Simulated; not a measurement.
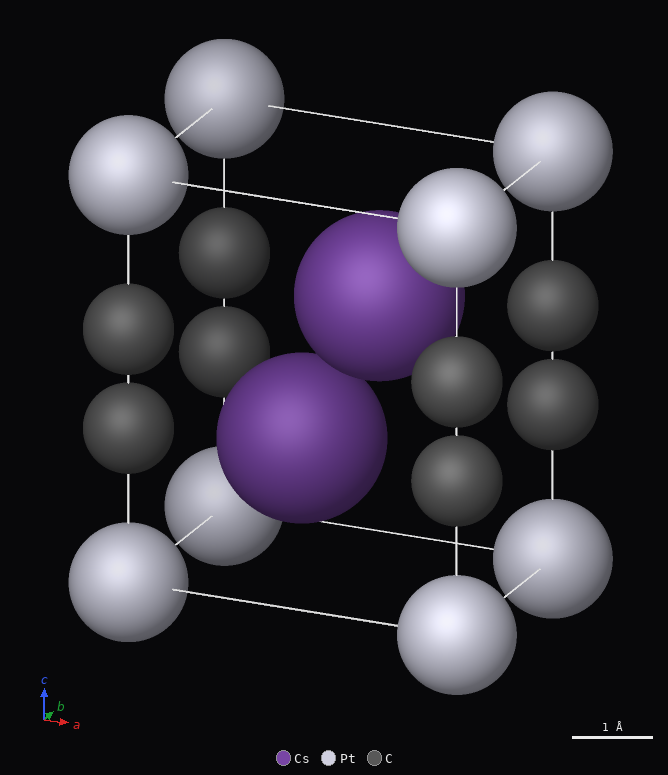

A spheres-only rendering, viewed slightly off an axis. The frame is the conventional unit cell; atoms at its boundary are shown with their periodic copies.

The cell is given by a = 5.629 Å, b = 5.629 Å, c = 5.232 Å, α = 90.00°, β = 90.00°, γ = 120.00°.

What ratio of elements does the structure have?

Answer. Cs2PtC2. The cell holds 2 Cs, 1 Pt, 2 C, counting shared atoms by their share.

Determine the space group.

Answer. P-3m1 (No. 164), with Cs on 2d, Pt on 1a and C on 2c.

Provenance: a structure as deposited in the Crystallography Open Database. It was relaxed at fixed volume with DFT PBE, scalar-relativistic, plane waves, PAW.

The PBE fixed-volume relaxation behind this (5 atoms in its input) needed 8.7 s of wall time on 8 threads of Arm Neoverse N1, with a peak memory of 0.64 GiB. The host was shared, so the time is rough. The program was a development build.
